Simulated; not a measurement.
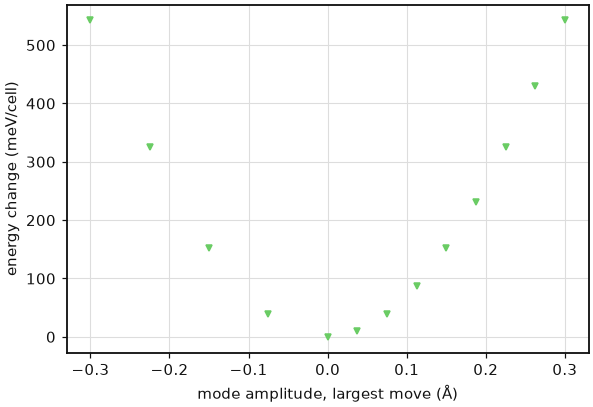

The picture above shows the energy change against mode amplitude for Cu, space group Fm-3m (No. 225).

Starting cell:
```xyz
2
Lattice="0.0000 -1.8075 -1.8075 0.0000 1.8075 -1.8075 3.6150 0.0000 0.0000" Properties=species:S:1:pos:R:3 pbc="T T T"
Cu    1.8075    0.0000   -1.8075
Cu    0.0000    0.0000    0.0000
```

Displacement pattern for amplitude 1 (x, y, z for each atom, in the order of the cell):
```
atom     x      y      z
 Cu1  0.00  -0.71  -0.71
 Cu2  0.00   0.71   0.71
```

Calculation: a normal mode of the cell frozen into a crystal at growing amplitude, by plane-wave density functional theory with PAW datasets, free energies less that of the undisturbed cell; scalar-relativistic. Level: PBE, no spin polarisation.

wave cutoff 420 eV; k mesh 18×18×14; occupations Gaussian; smearing width 0.15 eV; k shift (0, 0, 0) (mesh steps); start as given.

The points at mode amplitude −0.225, −0.075, 0.15 and 0.3 follow from computed ones by symmetry.

Question: Does the undistorted structure sit at the bottom of the curve?

Answer: Yes: the energy rises on both sides of the starting structure, which is therefore a minimum along this path.

Question: What does the calculation give for the harmonic force constant k (E = k x²/2 near the start)?

Answer: 13.9 eV/Å².

Note: reference crystal is not relaxed.

The computed values:

```csv
"mode amplitude, largest move (Å)",energy change (meV/cell)
-0.3000,542.4
-0.2250,325.8
-0.1500,151.4
-0.0750,38.9
0.0000,0.0
0.0375,9.8
0.0750,38.9
0.1125,86.5
0.1500,151.4
0.1875,231.9
0.2250,325.8
0.2625,430.4
0.3000,542.4
```

Time and hardware: 9 of the runs behind this (PBE single point; inputs of 2 atoms) took 7.5 to 13 s of wall time each (median 9.7 s), on 2 threads of Arm Neoverse V2. Launch command: `dft run input.yaml --threads 2 --pin off --max-ram 5120MiB --backend cpu --events-out ev --progress --plain --runs-dir out`. The hosts were shared, so the times are rough. The program was a development build.
